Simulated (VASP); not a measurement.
# Electronic-structure run, with input and output: MnF₂ (part 1 of 2)

- system: MnF₂ (6 atoms in the cell)
- method: Kohn-Sham DFT of a periodic cell, RPBE, VASP PAW PBE potentials, recommended, spin-polarised (VASP 6.6.1)

The structure derives from an entry of the Crystallography Open Database.

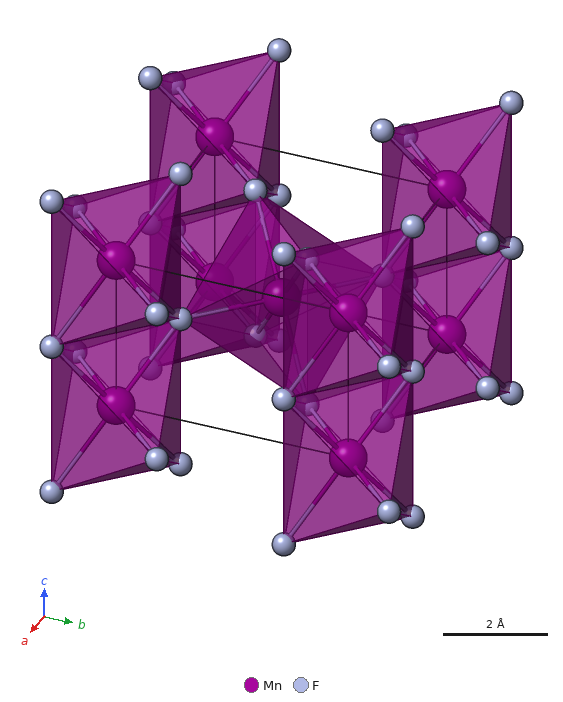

The input geometry (polyhedral view of the cell of the calculation, seen at an oblique angle; polyhedra are completed across the faces of the cell).

INCAR
```
SYSTEM = MnF2
PREC = Accurate
ENCUT = 520
EDIFF = 1E-7
ISMEAR = -1
SIGMA = 0.05
LREAL = .FALSE.
LASPH = .TRUE.
NELM = 150
ALGO = Normal
ISIF = 2
LWAVE = .FALSE.
LCHARG = .FALSE.
ISPIN = 2
MAGMOM = 4 4 0 0 0 0
LORBIT = 11
LMAXMIX = 4
GGA = RP
NBANDS = 40
```

KPOINTS
```
Automatic mesh
0
G
  6 6 8
  0 0 0
```

KPOINTS_OPT
```
path GXMGZRAZ,XR,MA
10
line-mode
reciprocal
 0.0000000000  0.0000000000  0.0000000000  G
 0.0000000000  0.5000000000  0.0000000000  X

 0.0000000000  0.5000000000  0.0000000000  X
 0.5000000000  0.5000000000  0.0000000000  M

 0.5000000000  0.5000000000  0.0000000000  M
 0.0000000000  0.0000000000  0.0000000000  G

 0.0000000000  0.0000000000  0.0000000000  G
 0.0000000000  0.0000000000  0.5000000000  Z

 0.0000000000  0.0000000000  0.5000000000  Z
 0.0000000000  0.5000000000  0.5000000000  R

 0.0000000000  0.5000000000  0.5000000000  R
 0.5000000000  0.5000000000  0.5000000000  A

 0.5000000000  0.5000000000  0.5000000000  A
 0.0000000000  0.0000000000  0.5000000000  Z

 0.0000000000  0.5000000000  0.0000000000  X
 0.0000000000  0.5000000000  0.5000000000  R

 0.5000000000  0.5000000000  0.0000000000  M
 0.5000000000  0.5000000000  0.5000000000  A
```

POSCAR
```
MnF2
1.0
    4.8738000000      0.0000000000      0.0000000000
    0.0000000000      4.8738000000      0.0000000000
    0.0000000000      0.0000000000      3.3107000000
Mn F
2 4
Direct
    0.5000000000      0.5000000000      0.5000000000
    0.0000000000      0.0000000000      0.0000000000
    0.8053000000      0.1947000000      0.5000000000
    0.6947000000      0.6947000000      0.0000000000
    0.1947000000      0.8053000000      0.5000000000
    0.3053000000      0.3053000000      0.0000000000
```

Run on 1 thread of Intel Xeon (Granite Rapids), 64 GiB of memory available, shared host.

Launched with:
```bash
cat potpaw_PBE.64/Mn_pv/POTCAR potpaw_PBE.64/F/POTCAR > POTCAR
mpirun -np 1 vasp_std > vasp.out
```

OSZICAR
```
N       E                     dE             d eps       ncg     rms          rms(c)
DAV:   1     0.680367739936E+03    0.68037E+03   -0.30183E+04  8096   0.153E+03
DAV:   2     0.193290606545E+02   -0.66104E+03   -0.61570E+03  8352   0.464E+02
DAV:   3    -0.401926299011E+02   -0.59522E+02   -0.58798E+02  9256   0.151E+02
DAV:   4    -0.411251660080E+02   -0.93254E+00   -0.93188E+00  8496   0.206E+01
DAV:   5    -0.411361749425E+02   -0.11009E-01   -0.11009E-01  9088   0.224E+00    0.225E+01
DAV:   6    -0.376689582327E+02    0.34672E+01   -0.16416E+01  9168   0.313E+01    0.166E+01
DAV:   7    -0.377745437860E+02   -0.10559E+00   -0.14044E+00  8224   0.914E+00    0.110E+01
DAV:   8    -0.377534088740E+02    0.21135E-01   -0.13274E-01  8496   0.311E+00    0.564E+00
DAV:   9    -0.378139839915E+02   -0.60575E-01   -0.46473E-02  8440   0.188E+00    0.871E-01
DAV:  10    -0.378144077934E+02   -0.42380E-03   -0.96175E-03  8704   0.633E-01    0.150E-01
DAV:  11    -0.378153607323E+02   -0.95294E-03   -0.68670E-04  8376   0.163E-01    0.950E-02
DAV:  12    -0.378159389328E+02   -0.57820E-03   -0.42650E-04  8192   0.128E-01    0.377E-02
DAV:  13    -0.378160135735E+02   -0.74641E-04   -0.43693E-05  8800   0.479E-02    0.126E-02
DAV:  14    -0.378160180973E+02   -0.45238E-05   -0.57681E-06  8384   0.138E-02    0.714E-03
DAV:  15    -0.378160196413E+02   -0.15440E-05   -0.19787E-06  8768   0.836E-03    0.296E-03
DAV:  16    -0.378160200699E+02   -0.42868E-06   -0.23193E-07  6880   0.315E-03    0.215E-03
DAV:  17    -0.378160203187E+02   -0.24879E-06   -0.13369E-07  6928   0.224E-03    0.358E-04
DAV:  18    -0.378160203316E+02   -0.12829E-07   -0.54901E-09  4656   0.560E-04
   1 F= -.37816020E+02 E0= -.37816020E+02  d E =-.117094E-07  mag=    10.0000
       N       E                     dE             ncg
DAV:   1    -0.206461383728E+04   -0.51593E+05     8112
DAV:   2    -0.331478992812E+05   -0.31083E+05     8424
DAV:   3    -0.358282859935E+05   -0.26804E+04     9112
DAV:   4    -0.358736969071E+05   -0.45411E+02     8672
DAV:   5    -0.358742442065E+05   -0.54730E+00     9144
DAV:   6    -0.358742602307E+05   -0.16024E-01     8600
DAV:   7    -0.358742609431E+05   -0.71245E-03     9128
DAV:   8    -0.358742609785E+05   -0.35369E-04     8480
DAV:   9    -0.358742609804E+05   -0.19448E-05     6552
DAV:  10    -0.358742609805E+05   -0.10155E-06     5176
DAV:  11    -0.358742609806E+05   -0.17113E-07     4768
       N       E                     dE             ncg
DAV:   1     0.174614584368E+05   -0.73625E+05     6520
DAV:   2    -0.718677768676E+04   -0.24648E+05     6680
DAV:   3    -0.930989654963E+04   -0.21231E+04     7520
DAV:   4    -0.934535556815E+04   -0.35459E+02     6760
DAV:   5    -0.934577051986E+04   -0.41495E+00     7048
DAV:   6    -0.934578260756E+04   -0.12088E-01     6776
DAV:   7    -0.934578315021E+04   -0.54266E-03     7136
DAV:   8    -0.934578317700E+04   -0.26792E-04     6472
DAV:   9    -0.934578317849E+04   -0.14862E-05     4920
DAV:  10    -0.934578317856E+04   -0.71272E-07     3880
```

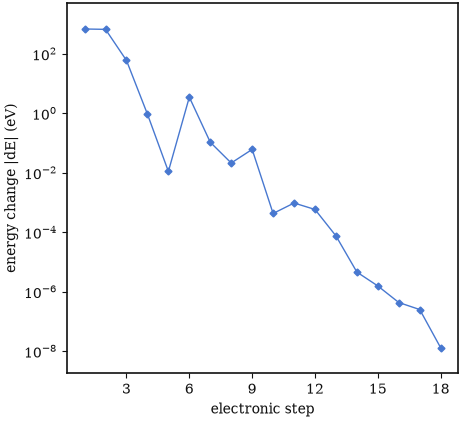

Convergence of the self-consistent field: energy change |dE| against the electronic step. It takes 18 electronic steps. The density is held fixed in the first few steps, and dE rises again when its update begins.

Parts of OUTCAR
```
SYSTEM = MnF2
   PREC = Accurate
   ENCUT = 520
   EDIFF = 1E-7
   ISMEAR = -1
   LREAL = .FALSE.
   LASPH = .TRUE.
   NELM = 150
   ISIF = 2
   ISPIN = 2
   LORBIT = 11
   GGA = RP

 ion  position               nearest neighbor table
   1  0.500  0.500  0.500-   3 2.10   5 2.10   4 2.13   6 2.13   4 2.13   6 2.13
   2  0.000  0.000  0.000-   4 2.10   6 2.10   5 2.13   3 2.13   3 2.13   5 2.13
   3  0.805  0.195  0.500-   1 2.10   2 2.13   2 2.13
   4  0.695  0.695  0.000-   2 2.10   1 2.13   1 2.13
   5  0.195  0.805  0.500-   1 2.10   2 2.13   2 2.13
   6  0.305  0.305  0.000-   2 2.10   1 2.13   1 2.13

  LATTYP: Found a simple tetragonal cell.
 ALAT       =     4.8738000000
 C/A-ratio  =     0.6792851574

  Lattice vectors:

 A1 = (   4.8738000000,   0.0000000000,   0.0000000000)
 A2 = (   0.0000000000,   4.8738000000,   0.0000000000)
 A3 = (   0.0000000000,   0.0000000000,   3.3107000000)

Analysis of symmetry for initial positions (statically):
=====================================================================
 Subroutine PRICEL returns:
 Original cell was already a primitive cell.

 Routine SETGRP: Setting up the symmetry group for a
 simple tetragonal supercell.

 Subroutine GETGRP returns: Found 16 space group operations
 (whereof  8 operations were pure point group operations)
 out of a pool of 16 trial point group operations.

The static configuration has the point symmetry D_2h.
 The point group associated with its full space group is D_4h.

Analysis of symmetry for dynamics (positions and initial velocities):
=====================================================================
 Subroutine PRICEL returns:
 Original cell was already a primitive cell.

 Routine SETGRP: Setting up the symmetry group for a
 simple tetragonal supercell.

 Subroutine GETGRP returns: Found 16 space group operations
 (whereof  8 operations were pure point group operations)
 out of a pool of 16 trial point group operations.

The dynamic configuration has the point symmetry D_2h.
 The point group associated with its full space group is D_4h.

Analysis of structural, dynamic, and magnetic symmetry:
=====================================================================
 Subroutine PRICEL returns:
 Original cell was already a primitive cell.

 Routine SETGRP: Setting up the symmetry group for a
 simple tetragonal supercell.

 Subroutine GETGRP returns: Found 16 space group operations
 (whereof  8 operations were pure point group operations)
 out of a pool of 16 trial point group operations.

The overall configuration has the point symmetry D_2h.
 The point group associated with its full space group is D_4h.

 Subroutine INISYM returns: Found 16 space group operations
 (whereof  8 operations are pure point group operations),
 and found     1 'primitive' translations

----------------------------------------------------------------------------------------

                                     Primitive cell

  volume of cell :      78.6421

  direct lattice vectors                    reciprocal lattice vectors
     4.873800000  0.000000000  0.000000000     0.205178711  0.000000000  0.000000000
     0.000000000  4.873800000  0.000000000     0.000000000  0.205178711  0.000000000
     0.000000000  0.000000000  3.310700000     0.000000000  0.000000000  0.302050926

  length of vectors
     4.873800000  4.873800000  3.310700000     0.205178711  0.205178711  0.302050926

  position of ions in fractional coordinates (direct lattice)
     0.500000000  0.500000000  0.500000000
     0.000000000  0.000000000  0.000000000
     0.805300000  0.194700000  0.500000000
     0.694700000  0.694700000  0.000000000
     0.194700000  0.805300000  0.500000000
     0.305300000  0.305300000  0.000000000

  ion indices of the primitive-cell ions
   primitive index   ion index
                 1           1
                 2           2
                 3           3
                 4           4
                 5           5
                 6           6

----------------------------------------------------------------------------------------

 KPOINTS: Automatic mesh

Automatic generation of k-mesh.
 Grid dimensions read from file:
 generate k-points for:    6    6    8

 Generating k-lattice:

  Cartesian coordinates                     Fractional coordinates (reciprocal lattice)
     0.034196452  0.000000000  0.000000000     0.166666667  0.000000000  0.000000000
     0.000000000  0.034196452  0.000000000     0.000000000  0.166666667  0.000000000
     0.000000000  0.000000000  0.037756366     0.000000000  0.000000000  0.125000000

  Length of vectors
     0.034196452  0.034196452  0.037756366

  Shift w.r.t. Gamma in fractional coordinates (k-lattice)
     0.000000000  0.000000000  0.000000000

 Subroutine IBZKPT returns following result:
 ===========================================

 Found     50 irreducible k-points:

 Following reciprocal coordinates:
            Coordinates               Weight
  0.000000  0.000000  0.000000      1.000000
  0.166667  0.000000  0.000000      4.000000
  0.333333  0.000000  0.000000      4.000000
  0.500000  0.000000  0.000000      2.000000
  0.166667  0.166667  0.000000      4.000000
  0.333333  0.166667  0.000000      8.000000
  0.500000  0.166667  0.000000      4.000000
  0.333333  0.333333  0.000000      4.000000
  0.500000  0.333333  0.000000      4.000000
  0.500000  0.500000  0.000000      1.000000
  0.000000  0.000000  0.125000      2.000000
  0.166667  0.000000  0.125000      8.000000
  0.333333  0.000000  0.125000      8.000000
  0.500000  0.000000  0.125000      4.000000
  0.166667  0.166667  0.125000      8.000000
  0.333333  0.166667  0.125000     16.000000
  0.500000  0.166667  0.125000      8.000000
  0.333333  0.333333  0.125000      8.000000
  0.500000  0.333333  0.125000      8.000000
  0.500000  0.500000  0.125000      2.000000
  0.000000  0.000000  0.250000      2.000000
  0.166667  0.000000  0.250000      8.000000
  0.333333  0.000000  0.250000      8.000000
  0.500000  0.000000  0.250000      4.000000
 [... further k-points ...]
   k-points           NKPTS =     50   k-points in BZ     NKDIM =     50   number of bands    NBANDS=     40
   number of dos      NEDOS =    301   number of ions     NIONS =      6
   total plane-waves  NPLWV =  36288
   dimension x,y,z NGX =    36 NGY =   36 NGZ =   28
   dimension x,y,z NGXF=    72 NGYF=   72 NGZF=   56
   ions per type =               2   4
   NGX,Y,Z   is equivalent  to a cutoff of  12.28, 12.28, 14.06 a.u.
   NGXF,Y,Z  is equivalent  to a cutoff of  24.56, 24.56, 28.12 a.u.
 SYSTEM =  MnF2
   PREC   = accura    normal or accurate (medium, high low for compatibility)
   ISTART =      0    job   : 0-new  1-cont  2-samecut
   ICHARG =      2    charge: 1-file 2-atom 10-const
   ISPIN  =      2    spin polarized calculation?
   LNONCOLLINEAR =      F non collinear calculations
   LSORBIT =      F    spin-orbit coupling
   LASPH  =      T    aspherical Exc in radial PAW
   ENCUT  =  520.0 eV  38.22 Ry    6.18 a.u.   9.06  9.06  6.16*2*pi/ulx,y,z
   NELM   =    150;   NELMIN=  2; NELMDL= -5     # of ELM steps
   EDIFF  = 0.1E-06   stopping-criterion for ELM
   LREAL  =      F    real-space projection
   EDIFFG = 0.1E-05   stopping-criterion for IOM
   NSW    =      0    number of steps for IOM
   IBRION =     -1    ionic relax: 0-MD 1-quasi-New 2-CG
   NFREE  =      0    steps in history (QN), initial steepest desc. (CG)
   ISIF   =      2    stress and relaxation
   ISYM   =      2    0-nonsym 1-usesym 2-fastsym
   POTIM  = 0.5000    time-step for ionic-motion
   TEBEG  =    0.0;   TEEND  =   0.0 temperature during run
   PSTRESS=    0.0 pullay stress
   NELECT =      54.0000    total number of electrons
   NUPDOWN=      -1.0000    fix difference up-down
   EMIN   =  10.00;   EMAX   =-10.00  energy-range for DOS
   EFERMI =   0.00;   METHOD = LEGACY
   ISMEAR =    -1;   SIGMA  =   0.05  broadening in eV -4-tet -1-fermi 0-gaus
   EFERMI_NEDOS =   21; number of points for ismear=-14 and -15
   IALGO  =     38    algorithm
   IMIX   =      4    mixing-type and parameters
     AMIX     =   0.40;   BMIX     =  1.00
     AMIX_MAG =   1.60;   BMIX_MAG =  1.00
  volume/ion in A,a.u.               =      13.11        88.45
  Fermi-wavevector in a.u.,A,eV,Ry     =   1.444290  2.729312 28.381385  2.085973
  Thomas-Fermi vector in A             =   2.562601
   LORBIT       =     11    0 simple, 1 ext, 2 COOP (PROOUT), +10 PAW based schemes
   GGA     = RP    functional components
   LHFCALC =     F    Hartree Fock is set to
   AEXX    =    0.0000 exact exchange contribution
   IVDW    =     0    specifies the selected vdW correction
   LEPSILON=     F    determine dielectric tensor
   LRPA    =     F    only Hartree local field effects (RPA)
 spin polarized calculation
  energy-cutoff  :      520.00
  volume of cell :       78.64
 maximum number of plane-waves:      2144
   NGX = 19   NGY = 19   NGZ = 13

 number of electron      54.0000032 magnetization       9.9999973

 number of electron      54.0000032 magnetization      10.0000018

 Free energy of the ion-electron system (eV)
  ---------------------------------------------------
  ext. energy  EPLUGINS =         0.00000000
  ---------------------------------------------------
  free energy    TOTEN  =       -37.81602033 eV

  energy without entropy =      -37.81602032  energy(sigma->0) =      -37.81602033

 E-fermi :   4.2685     XC(G=0):  -9.3486     alpha+bet : -8.5225

 val. band max:        3.5681832295   @ k =   0.0000   0.0000   0.0000
 cond. band min:       4.9204829728   @ k =   0.0000   0.0000   0.0000
 fundamental gap:      1.3522997433
 Fermi energy:         4.2684645802

 spin component 1

 k-point     1 :       0.0000    0.0000    0.0000
  band No.  band energies     occupation
      1     -46.6816      1.00000
      2     -46.6816      1.00000
      3     -46.6208      1.00000
      4     -46.6208      1.00000
      5     -46.6147      1.00000
      6     -46.6129      1.00000
      7     -21.2194      1.00000
      8     -20.7216      1.00000
      9     -20.6598      1.00000
     10     -20.6598      1.00000
     11      -4.6853      1.00000
     12      -3.8584      1.00000
     13      -3.1808      1.00000
     14      -3.0365      1.00000
     15      -3.0365      1.00000
     16      -2.5803      1.00000
     17      -2.5473      1.00000
     18      -2.5473      1.00000
     19      -1.6588      1.00000
     20      -1.2363      1.00000
     21      -1.2363      1.00000
     22      -0.9449      1.00000
     23       1.0631      1.00000
     24       1.1564      1.00000
     25       1.1944      1.00000
     26       1.2816      1.00000
     27       1.2816      1.00000
     28       1.7831      1.00000
     29       1.9852      1.00000
     30       3.0035      1.00000
     31       3.0035      1.00000
     32       3.5682      1.00000
     33       4.9205      0.00000
     34      10.3065      0.00000
     35      10.3065      0.00000
     36      11.4917      0.00000
     37      13.4892      0.00000
     38      15.2010      0.00000
     39      15.3297      0.00000

 k-point     2 :       0.1667    0.0000    0.0000
  band No.  band energies     occupation
      1     -46.6816      1.00000
      2     -46.6816      1.00000
      3     -46.6209      1.00000
      4     -46.6209      1.00000
      5     -46.6146      1.00000
      6     -46.6130      1.00000
      7     -21.1886      1.00000
      8     -20.7609      1.00000
      9     -20.6590      1.00000
     10     -20.6553      1.00000
     11      -4.5778      1.00000
     12      -3.8313      1.00000
     13      -3.1175      1.00000
     14      -3.0372      1.00000
     15      -3.0359      1.00000
     16      -2.6274      1.00000
     17      -2.5579      1.00000
     18      -2.5326      1.00000
     19      -1.7387      1.00000
     20      -1.4680      1.00000
     21      -1.3050      1.00000
     22      -0.9967      1.00000
     23       1.1004      1.00000
     24       1.2121      1.00000
     25       1.2555      1.00000
     26       1.3161      1.00000
     27       1.3272      1.00000
     28       1.9009      1.00000
     29       1.9401      1.00000
     30       2.9718      1.00000
     31       2.9780      1.00000
     32       3.4721      1.00000
     33       5.2507      0.00000
     34       9.6463      0.00000
     35      10.4940      0.00000
     36      11.7901      0.00000
     37      13.8450      0.00000
     38      14.4556      0.00000
     39      14.8374      0.00000
```
